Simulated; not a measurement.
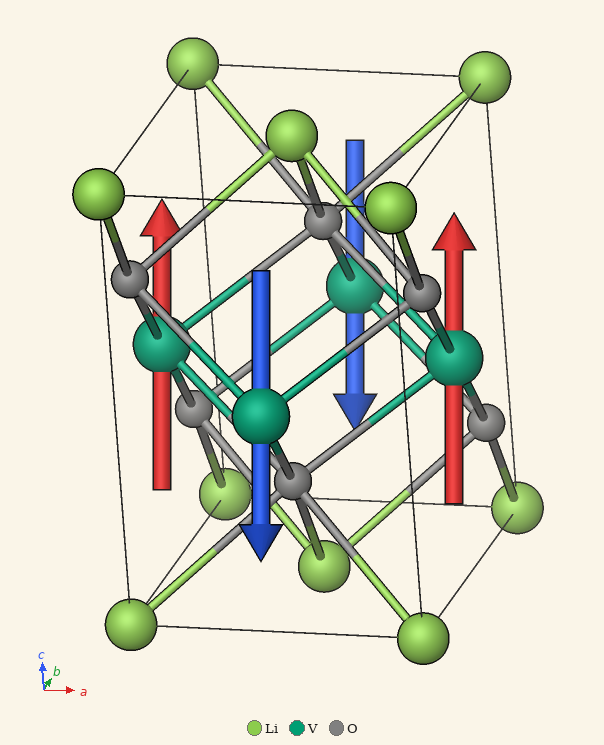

The figure gives a ball-and-stick picture of the atoms, viewed slightly off an axis. The lines enclose the cell (the run's own, in a reduced setting); boundary atoms appear with their images. Arrows are the site magnetic moments above 0.25 μB (those induced on non-metal atoms are left out); longer means larger, and red and blue are up and down (without spin-orbit coupling the axis itself is arbitrary).

This is the state reached for LiVO$_{2}$. The numbers come from DFT PBE+U, scalar-relativistic, plane waves, PAW, using a basis cut at 420 eV, k-points about 0.43 Å⁻¹ apart, Gaussian smearing of 0.05 eV, U_eff = 2.00 eV on V d, collinear spins.

Characterise the magnetic order.

Answer. Antiferromagnetic (within this cell). Site moments: 1 V +1.5 μB and 1 V −1.5 μB. The net spin moment of the whole cell is 0.0 μB.

Provenance: a structure as deposited in the Crystallography Open Database. Earlier steps of the study, as a rule a relaxation of our own, may have changed the cell and positions, so they can lie some per cent off the listed ones. The program was used for an electronic-structure calculation on it.

Cost: the PBE+U single point behind this (8 atoms in its input) took 17 s on 4 threads of Arm Neoverse V2, with a peak memory of 1.1 GiB. Launch command: `dft run input.yaml --threads 4 --pin off --max-ram 7168MiB --backend cpu --events-out ev --progress --plain --runs-dir out`. The host was shared, and the program was a development build.
